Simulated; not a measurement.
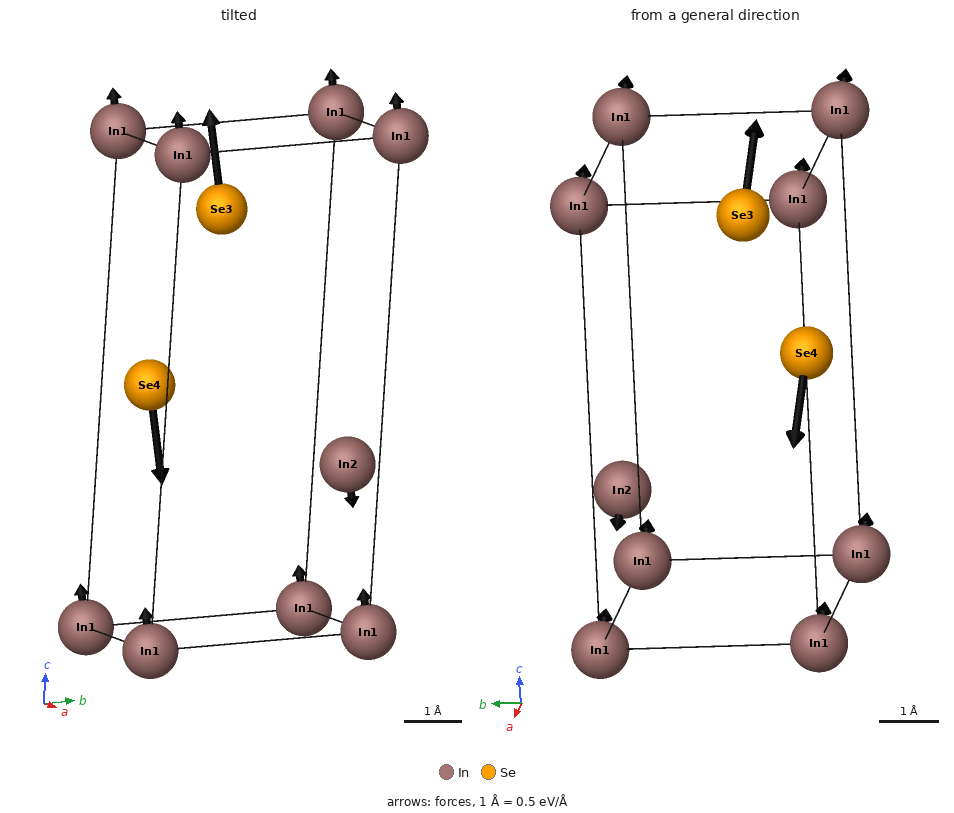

Spheres-only drawing of the structure, looking slightly off an axis and from a general direction. The lines enclose the cell (the run's own, in a reduced setting); boundary atoms appear with their images. The arrows are the computed forces on the atoms.

System: InSe. Electronic-structure method: unnamed code, DFT r2SCAN, scalar-relativistic, plane waves, PAW. Parameters: E_cut = 500 eV, k-points about 0.15 Å⁻¹ apart, Gaussian smearing of 0.05 eV, no spin polarisation.

> Do the forces show a relaxed structure?

No. The atoms still feel forces of up to about 0.69 eV/Å, far above a usual threshold of 0.01 to 0.03 eV/Å.

> Where is the maximum force, and how large is it?

Se3 and Se4, about 0.69 eV/Å.

The structure comes from an entry, possibly a prediction, of the Crystallography Open Database. The cell was then strained or its atoms displaced on purpose. It went into a calculation with the program.

Cost: the r2SCAN single point behind this (4 atoms in its input) took 66 s on one thread of Intel Xeon 6975P-C (Granite Rapids), with a peak memory of 1.1 GiB. The host was shared, and the program was a development build.
